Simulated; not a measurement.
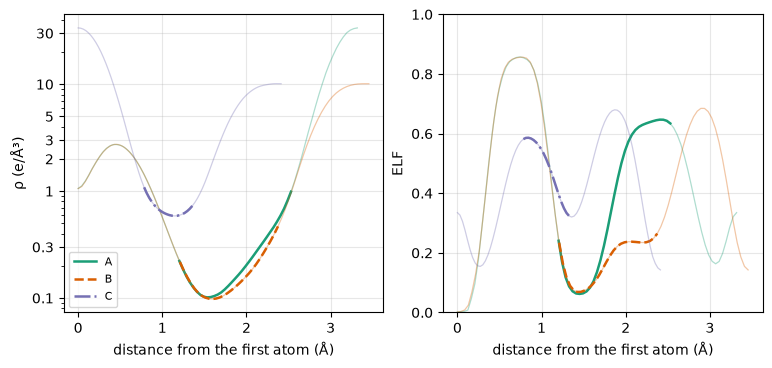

The picture shows: SrAs2Ru2. Valence charge density (pseudo) and ELF along straight lines between neighbouring atoms. Thin, pale parts lie inside the atomic spheres.

Space group I4/mmm; a cell that goes back to a database of computed crystals (as listed there, or changed since), not necessarily the ambient phase; computed without spin polarisation.

These are results of DFT PBEsol, scalar-relativistic, plane waves, PAW, not measurements.

Core electrons are frozen (PAW), and the valence fields are smoothed inside the atomic spheres.

```
CELL_PARAMETERS angstrom
4.15787 0.00000 0.00000
0.00000 4.15787 0.00000
0.00000 0.00000 11.03213
ATOMIC_POSITIONS crystal
Sr 0.00000 0.00000 0.00000
Sr 0.50000 0.50000 0.50000
As 0.00000 0.00000 0.63923
As 0.50000 0.50000 0.13923
As 0.00000 0.00000 0.36077
As 0.50000 0.50000 0.86077
Ru 0.50000 0.00000 0.25000
Ru 0.00000 0.50000 0.75000
Ru 0.00000 0.50000 0.25000
Ru 0.50000 0.00000 0.75000
```

### Which curve belongs to which contact (As–Ru, Sr–As and Sr–Ru)? The first atom named is at distance zero.

Curve A: Sr–As (3.32 Å): ρ at the midpoint is about 0.11 e/Å³; the ELF is about 0.15 at the midpoint: no localised pair shows between them. Curve B: Sr–Ru (3.45 Å): ρ at the midpoint is about 0.11 e/Å³; the ELF is about 0.15 at the midpoint: no shared electron pair shows on this line. Curve C: As–Ru (2.41 Å): the density is about 0.6 e/Å³ at the midpoint; the ELF is about 0.40 at the midpoint.

The PBEsol cell relaxation behind this (5 atoms in its input) took 4.5 min (wall time) on 2 threads of Arm Neoverse N1, with a peak memory of 0.87 GiB. The command was `dft run input.yaml --threads 2 --pin off --max-ram 5120MiB --backend cpu --events-out ev --progress --plain --runs-dir out`. The host was shared with other jobs. The program was a development build.
